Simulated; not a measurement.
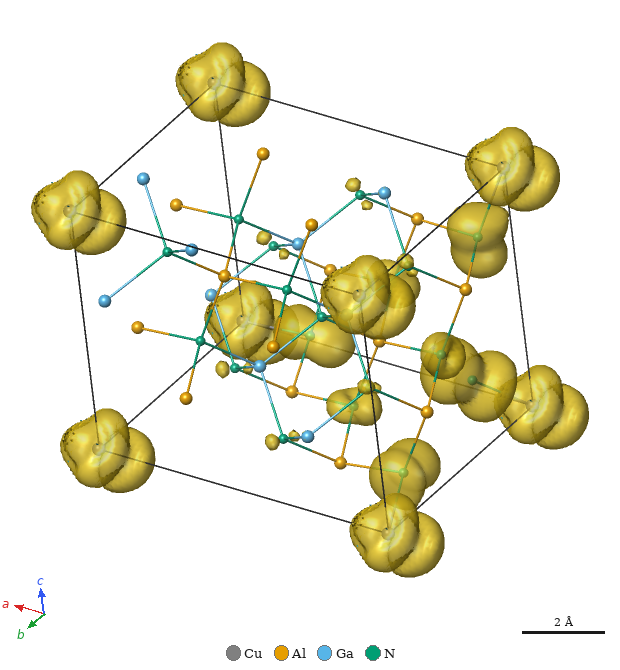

Figure. Al₈Ga₉CuN₁₈ (cell charge −1, with a compensating background) (cell with a defect). Isosurfaces of the spin density (up minus down) at +0.008 (yellow) and −0.008 e/Å³ (cyan), seen at an oblique angle. Sticks mark near contacts.

Spin-polarised.

Computed with DFT PBE, scalar-relativistic, plane waves, PAW.

```
Cu Al Ga N
1.0
     0.00000    5.49445   -5.14278
     4.75833   -2.74722   -5.14278
    -4.75833   -2.74722   -5.14278
Cu Al Ga N
1 8 9 18
Direct
  0.00136 0.00136 0.00136
  0.33233 0.66708 0.00049
  0.00049 0.33233 0.66708
  0.66708 0.33233 0.00049
  0.33233 0.00049 0.66708
  0.00049 0.66708 0.33233
  0.66706 0.66706 0.66706
  0.33206 0.33206 0.33206
  0.66708 0.00049 0.33233
  0.94493 0.27948 0.27948
  0.27948 0.94493 0.27948
  0.94686 0.61278 0.94686
  0.61169 0.61169 0.27798
  0.27948 0.27948 0.94493
  0.94686 0.94686 0.61278
  0.61278 0.94686 0.94686
  0.27798 0.61169 0.61169
  0.61169 0.27798 0.61169
  0.07283 0.40872 0.40872
  0.40872 0.07283 0.40872
  0.07939 0.72295 0.07939
  0.73990 0.73990 0.40758
  0.40872 0.40872 0.07283
  0.07939 0.07939 0.72295
  0.72295 0.07939 0.07939
  0.40758 0.73990 0.73990
  0.73990 0.40758 0.73990
  0.13117 0.13117 0.13117
  0.45706 0.78975 0.12377
  0.12377 0.45706 0.78975
  0.78975 0.45706 0.12377
  0.45706 0.12377 0.78975
  0.12377 0.78975 0.45706
  0.79055 0.79055 0.79055
  0.45654 0.45654 0.45654
  0.78975 0.12377 0.45706
```

Question: Which atoms carry the moments, and with what signs?

Answer: The largest spin moments sit on Cu: +0.5 μB in one cell of 36 atoms, with smaller moments on other sites: N (up to +0.14 μB): with much of the spin spread outside that site. The cell of the calculation (36 atoms) carries 1.0 μB of net spin moment.

Run time: a run of the PBE relaxation behind this (36 atoms in its input) took 86 s on 4 threads of Arm Neoverse V1, with a peak memory of 1.5 GiB. The command was `dft run input.yaml --threads 4 --pin off --max-ram 6144MiB --backend cpu --events-out ev --progress --plain --runs-dir out`. The host was shared, and the program was a development build.
